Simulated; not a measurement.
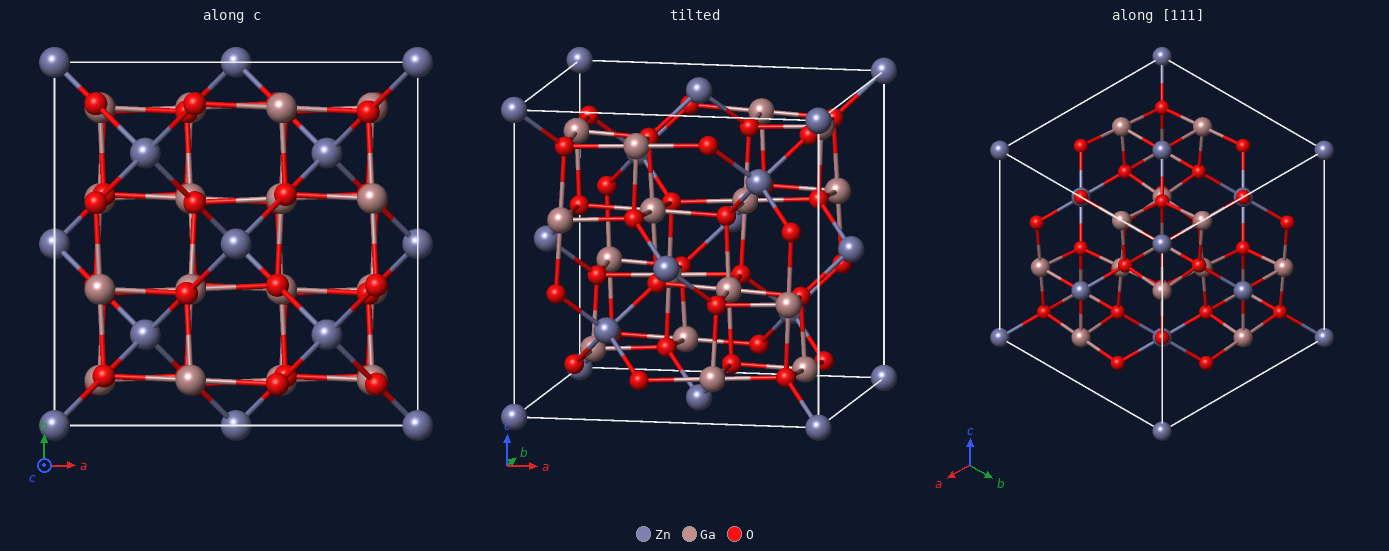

A ball-and-stick rendering, viewed along the c axis, slightly off an axis and along [111]. The conventional unit cell is outlined; an atom on or near a face, edge or corner is repeated at each equivalent position.

Connected in the drawing: Ga–O up to 2.44 Å, O–Zn up to 2.44 Å (cut-off distances).

The composition is ZnGa2O4.

What is the name of this structure type?

Spinel.

What is the coordination of O?

Each O has three Ga and one Zn.

What does the coordination shell of Ga look like?

Six O in a distorted octahedral arrangement.

Describe the bonded network.

The bonds build a three-dimensional framework.

The initial geometry was a structure listed in the Materials Project. Earlier steps of the study, as a rule a relaxation of our own, may have changed the cell and positions, so they can lie some per cent off the listed ones. It was run through an electronic-structure code as a DFT input.

The PBEsol single point behind this (14 atoms in its input) took 0.6 s of wall time on 8 threads of Arm Neoverse V2, with a peak memory of 0.47 GiB. The host was shared, and the program was a development build.
